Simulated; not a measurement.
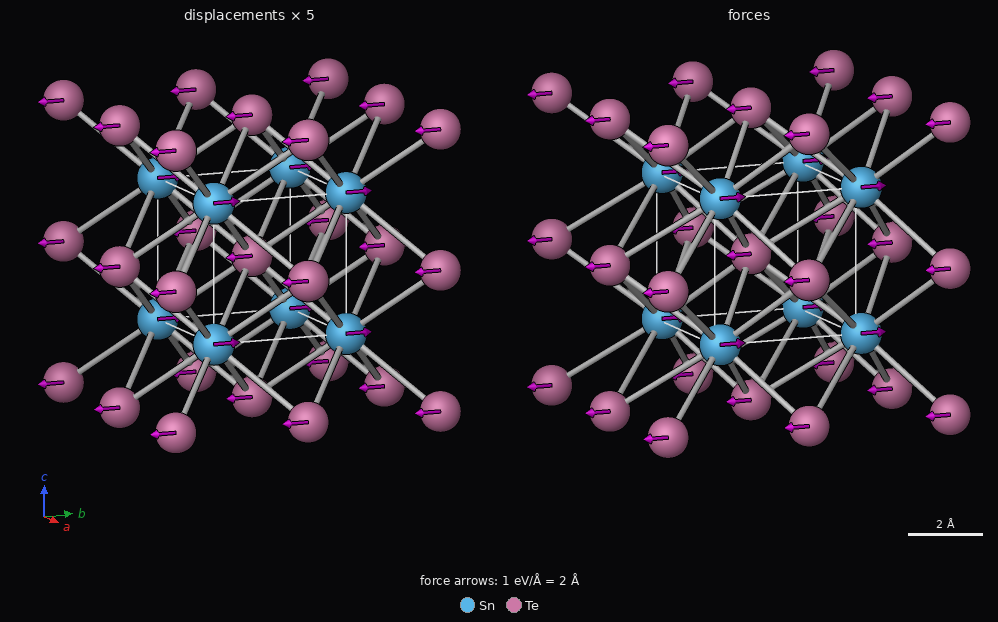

Left: a symmetric starting cell of SnTe, with purple arrows for the displacements applied to it (without the part that the change of the cell carries along). Right: the displaced structure with the computed forces. Besides, the cell is strained by +6.6 % along b and +3.6 % across it (volume +14.3 %). A ball-and-stick model of the cell of the calculation, seen slightly off an axis.

Theory: DFT PBE, scalar-relativistic, plane waves, PAW. Set-up: plane-wave cutoff 420 eV; k-point mesh 10 × 10 × 10; occupations gaussian; smearing width 0.1 eV; no spin polarisation.

> Where do the forces point?

Atoms are displaced by 0.16 Å relative to the cell: Sn 0.16 Å along +b, Te 0.16 Å along −b. No relaxation follows. The starting cell wasn't computed here and needn't be at equilibrium, so the pressure needn't be due to the change alone. The pressure is −3.7 GPa (not all of it need come from the change, since the unchanged cell can be under pressure at this level too). The largest forces, 0.39 eV/Å, act on Sn and Te; on the Sn atom it points along +b. The forces point along the displacements, not back (cosine 1.00). Among the bonded contacts that change: Sn–Te 3.382 → 3.359 to 3.734 Å. The space group (tolerance 0.01 Å) goes from Pm-3m (No. 221) to P4mm (No. 99).

Time and hardware: the PBE single point behind this (2 atoms in its input) took 34 s of wall time on one thread (processor not recorded). Command: `dft run input.yaml --threads 1 --pin off --max-ram 1331MiB --backend cpu --events-out ev --progress --plain --runs-dir out`. The program was a development build.
